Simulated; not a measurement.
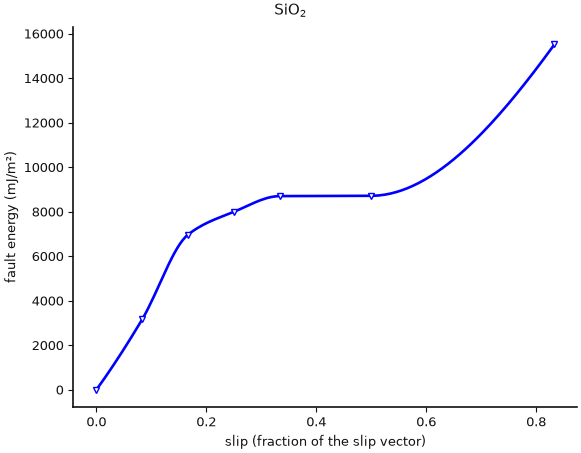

Plotted: fault energy against slip for SiO₂, space group P3_121 (No. 152).

Structure:
```yaml
crystal:
  lattice:
    - [0.00000, 4.92180, 0.00000]
    - [-4.26245, 2.46090, 0.00000]
    - [-0.00001, 0.00000, 10.83368]
  atoms:
    - { symbol: Si, position: [0.00010, 0.53090, 0.75003] }
    - { symbol: Si, position: [0.00010, 0.53090, 0.25003] }
    - { symbol: Si, position: [0.46921, 0.00000, 0.91670] }
    - { symbol: Si, position: [0.46921, 0.00000, 0.41670] }
    - { symbol: Si, position: [0.53100, 0.46910, 0.08337] }
    - { symbol: Si, position: [0.53100, 0.46910, 0.58337] }
    - { symbol: O, position: [0.58688, 0.14442, 0.02433] }
    - { symbol: O, position: [0.58688, 0.14442, 0.52433] }
    - { symbol: O, position: [0.41331, 0.73121, 0.97574] }
    - { symbol: O, position: [0.41331, 0.73121, 0.47574] }
    - { symbol: O, position: [0.14452, 0.26879, 0.85766] }
    - { symbol: O, position: [0.14452, 0.26879, 0.35766] }
    - { symbol: O, position: [0.26894, 0.58674, 0.69100] }
    - { symbol: O, position: [0.26894, 0.58674, 0.19100] }
    - { symbol: O, position: [0.73131, 0.85558, 0.80907] }
    - { symbol: O, position: [0.73131, 0.85558, 0.30907] }
    - { symbol: O, position: [0.85567, 0.41326, 0.14240] }
    - { symbol: O, position: [0.85567, 0.41326, 0.64240] }
```

How it was computed, with an electronic-structure code: rigid slide of a crystal across a plane by tilting cell vector c, one fault a cell, unrelaxed, by plane-wave density functional theory with PAW datasets, free energies less that of the undisturbed cell; scalar-relativistic. Level: r2SCAN, no spin polarisation.

```tsv
setting	value
wave cutoff	500 eV
k mesh	5×5×2
occupations	Gaussian
smearing width	0.05 eV
k shift	(0, 0, 0) (mesh steps)
start	relaxed
height of the cut	0 (fraction of cell vector c)
slip vector	(1, 1) (multiples of cell vectors a and b)
```

From this curve and the settings, what does the calculation give for the shear traction and gap on the k mesh at the same points?

The shear traction goes from −0.01 GPa at slip 0.0000 to 13.43 GPa at 0.8333, not monotonically, with a high of 60.83 GPa at 0.0833. The gap on the k mesh is zero at slip 0.2500, 0.3333 and 0.5000 and open elsewhere, at most 6.608 eV at 0.0000.

```json
{"slip (fraction of the slip vector)": "0.0000", "shear traction (GPa)": "-0.01", "gap on the k mesh (eV)": "6.608"}
{"slip (fraction of the slip vector)": "0.0833", "shear traction (GPa)": "60.83", "gap on the k mesh (eV)": "3.947"}
{"slip (fraction of the slip vector)": "0.1667", "shear traction (GPa)": "38.09", "gap on the k mesh (eV)": "0.024"}
{"slip (fraction of the slip vector)": "0.2500", "shear traction (GPa)": "6.19", "gap on the k mesh (eV)": "0.000"}
{"slip (fraction of the slip vector)": "0.3333", "shear traction (GPa)": "8.92", "gap on the k mesh (eV)": "0.000"}
{"slip (fraction of the slip vector)": "0.5000", "shear traction (GPa)": "12.58", "gap on the k mesh (eV)": "0.000"}
{"slip (fraction of the slip vector)": "0.8333", "shear traction (GPa)": "13.43", "gap on the k mesh (eV)": "2.049"}
```

Keep in mind: atoms far too close at some points of the scan; gap closes along the scan on a mesh chosen for the insulator; odd k mesh can miss points on the zone edge.

Time and hardware: 7 of the runs behind this (r2SCAN single point; inputs of 18 atoms) took 45 s to 1.9 min of wall time each (median 86 s), on 2 threads of Arm Neoverse N1. Launch command: `dft run input.yaml --threads 2 --pin off --max-ram 5120MiB --backend cpu --events-out ev --progress --plain --runs-dir out`. The hosts were shared, so the times are rough. The program was a development build.
